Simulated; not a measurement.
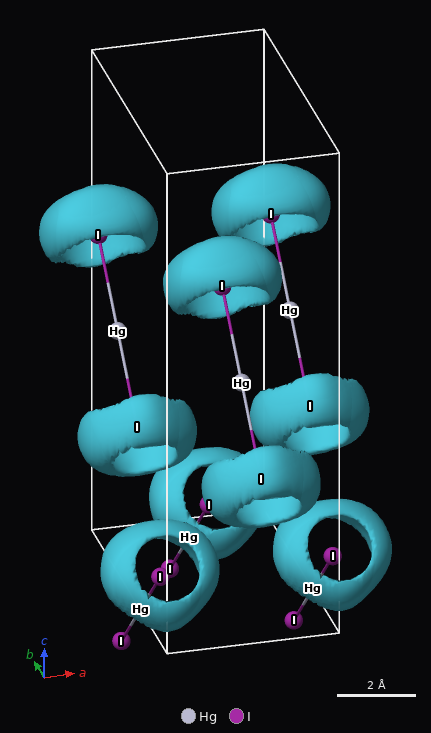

HgI2. Isosurface of the ELF at 0.75 (cyan), seen at an oblique angle. Only the valence region is drawn (cores and ρ < 0.01 e/Å³ removed). Sticks mark near contacts.

Space group Cmc2₁; started from the measured structure prototype, which need not be the ambient phase.

Level of theory: DFT, r2SCAN, plane waves, PAW.

Core electrons are frozen (PAW), and the valence fields are smoothed inside the atomic spheres.

Input

```
crystal:
  lattice:
    - [2.2968520991, -3.7218198721, 0.0]
    - [2.2968520991, 3.7218198721, 0.0]
    - [0.0, 0.0, 13.7722822868]
  atoms:
    - { symbol: Hg, position: [0.3471378228, 0.6528621772, 0.996007368] }
    - { symbol: Hg, position: [0.6528621772, 0.3471378228, 0.496007368] }
    - { symbol: I, position: [0.0884390709, 0.9115609291, 0.8625348888] }
    - { symbol: I, position: [0.9115609291, 0.0884390709, 0.3625348888] }
    - { symbol: I, position: [0.6050364916, 0.3949635084, 0.1296577432] }
    - { symbol: I, position: [0.3949635084, 0.6050364916, 0.6296577432] }
kpoints:
  mp_grid: { grid: [6, 6, 2] }
  band_path:
    path:
      - [0.0, 0.0, 0.0]
      - [0.5, -0.5, 0.0]
      - [0.654787193, -0.345212807, 0.0]
      - [0.345212807, 0.345212807, 0.0]
      - [0.0, 0.0, -0.5]
      - [0.345212807, 0.345212807, -0.5]
      - [0.654787193, -0.345212807, -0.5]
      - [0.5, -0.5, -0.5]
      - [0.5, 0.0, 0.0]
      - [0.0, 0.0, 0.333333]
    npoints: 1
hamiltonian:
  xc: r2scan
scf:
  occupations: { method: fixed }
  n_extra_bands: 5
output:
  forces: true
  stress: true
  eigenvalues: true
  write_density: true
  write_potential: true
  elf: true
  volumetric_format: npy
```

Run with:

```sh
dft run input.yaml --threads 2 --pin off --max-ram 29491MiB --backend cpu --events-out ev --progress --plain --runs-dir out
```

Below, planes, directions and counts refer to the conventional cell (a = 4.59 Å, b = 7.44 Å, c = 13.77 Å, α = 90.00°, β = 90.00°, γ = 90.00°).

**Describe the localisation domains.**

The surface consists of eight regions wrapped around I (the valence shell of each), counted in one cell of 12 atoms. Regions shared between cells count once.

Values along some short contacts:
Hg–I (2.66 Å): the ELF is about 0.50 at the midpoint and 0.25 at its lowest between the atoms.

The r2SCAN single point behind this (6 atoms in its input) took 40 s (wall time) on 2 threads (processor not recorded). The program was a development build.
